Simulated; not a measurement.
MgO

The calculation's input:

```
crystal:
  lattice:
    - [0.0, -2.1071057207, -2.1071057207]
    - [-2.1071057207, 0.0, -2.1071057207]
    - [2.1071057207, 2.1071057207, -4.2142114414]
  atoms:
    - { symbol: Mg, position: [-0.0144669568, -0.0021952632, 0.0014465029] }
    - { symbol: Mg, position: [0.5048223189, 0.5007317544, 0.4995178324] }
    - { symbol: O, position: [0.7548223189, 0.7507317544, 0.7495178324] }
    - { symbol: O, position: [0.2548223189, 0.2507317544, 0.2495178324] }
basis:
  ecutwfc: 420
kpoints:
  mp_grid: { grid: [12, 12, 8] }
hamiltonian:
  xc: pbesol
scf:
  occupations: { method: gaussian, width: 0.05 }
output:
  forces: true
  stress: true
  eigenvalues: true
  write_density: true
  write_potential: true
  elf: true
  volumetric_format: npy
```

Command:

```sh
dft run input.yaml --threads 1 --pin off --max-ram 2560MiB --backend cpu --events-out ev --progress --plain --runs-dir out
```

Below, planes, directions and counts refer to the conventional cell (a = 2.98 Å, b = 2.98 Å, c = 5.16 Å, α = 73.22°, β = 73.22°, γ = 60.00°).

Space group P1; changed on purpose from its base cell (atom 1 moved 0.06 A); not relaxed (largest force 0.4 eV/Å).

Level of theory: DFT PBEsol, scalar-relativistic, plane waves, PAW.

Question: Predict the valence pseudo-density and electron localisation function between the atoms.

Answer: Mg–O (2.07 Å): the density is about 0.37 e/Å³ at the midpoint; the ELF peaks at about 0.85 in the valence shell of O, 0.6 Å from its nucleus, and is about 0.35 at the midpoint; a largely ionic contact.
Mg–O (2.11 Å): ρ at the midpoint is about 0.34 e/Å³; the ELF peaks at about 0.85 in the valence shell of O, 0.6 Å from its nucleus, and is about 0.30 at the midpoint: an ionic contact with no shared pair.
Mg–O (2.15 Å): ρ at the midpoint is about 0.31 e/Å³; the ELF peaks at about 0.85 in the valence shell of O, 0.6 Å from its nucleus, and is about 0.35 at the midpoint (a closed-shell, largely ionic contact).

Question: Does the calculation make it a metal, or give it a gap?

Answer: It is gapped, with a Kohn–Sham gap of 4.6 eV at the computed k-points (the band edges may lie off the mesh, which would make the gap smaller).

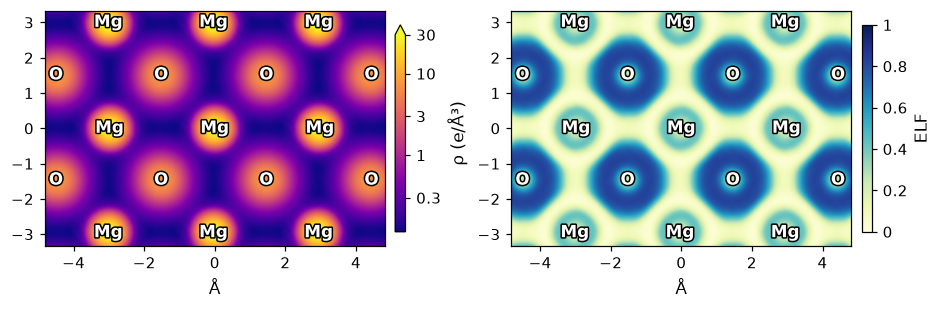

Computed valence pseudo-density and electron localisation function on the (011̄) plane of the conventional cell, in this order. 

In a PAW calculation such maps are meaningful between the atoms, not at the nuclei.

Timing: the PBEsol single point behind this (4 atoms in its input) took 20 s of wall time on one thread of Intel Xeon 6975P-C (Granite Rapids), with a peak memory of 0.69 GiB. The host was shared with other jobs. The program was a development build.
